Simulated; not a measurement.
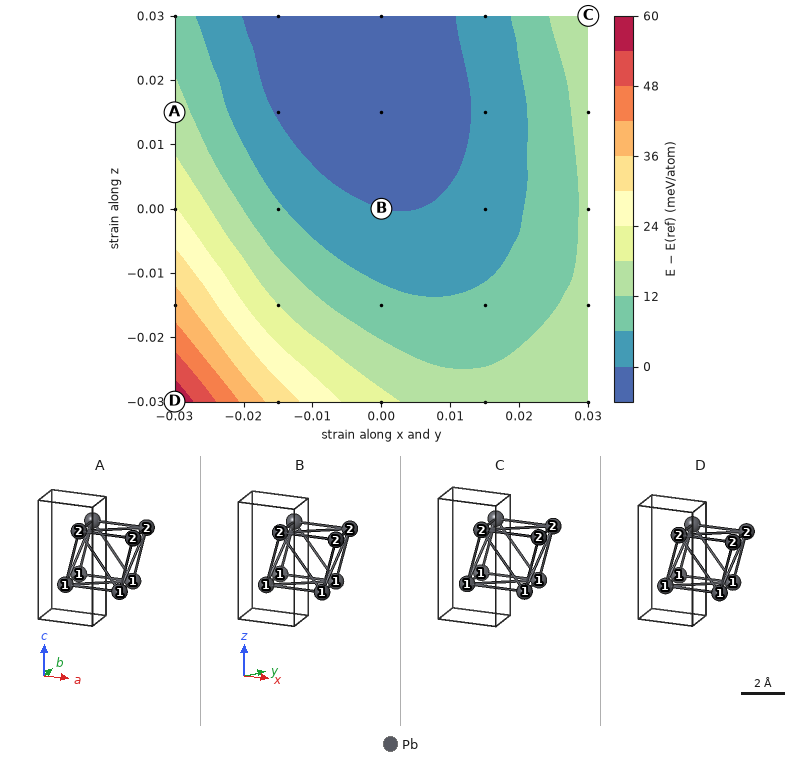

Energy scan for a crystal of Pb (P6_3/mmc), in which the cell is strained equally along x and y and separately along z, with the atoms kept at their fractional coordinates. x, y and z are the Cartesian axes of the input. The map is interpolated between the computed points (dots). The lettered frames are marked on it. A ball-and-stick model of the cell of the calculation, repeated 2 × 2 × 1 with one cell outlined, seen slightly off an axis.

All numbers below come from DFT PBEsol, scalar-relativistic, plane waves, PAW. (plane-wave cutoff 420 eV; k-point mesh 18 × 18 × 10; occupations gaussian; smearing width 0.15 eV; no spin polarisation). Energies (free energies at the smearing named) are counted from the cell as listed in its source, which wasn't relaxed.

**Describe the energy landscape.**

In pairs of (strain along x and y; strain along z): the lowest computed point lies at (0.000, 0.030) (−5.0 meV/atom), the highest at (−0.030, −0.030) (58.6 meV/atom). It lies on the edge of the grid, so the true minimum may be outside the range scanned. The pressure runs from −2.8 GPa at (0.030, 0.030) to 6.9 GPa at (−0.030, −0.030). The frames lie at A (−0.030, 0.015): 14.3 meV/atom, B (0.000, 0.000): 0.0 meV/atom, C (0.030, 0.030): 18.2 meV/atom, D (−0.030, −0.030): 58.6 meV/atom.

Run times: 22 of the runs behind this (PBEsol single point; inputs of 2 atoms) needed 11 to 20 s of wall time each (median 12 s), on one thread of Arm Neoverse V1. Launch command: `dft run input.yaml --threads 1 --pin off --max-ram 2560MiB --backend cpu --events-out ev --progress --plain --runs-dir out`. The hosts were shared, and the program was a development build.
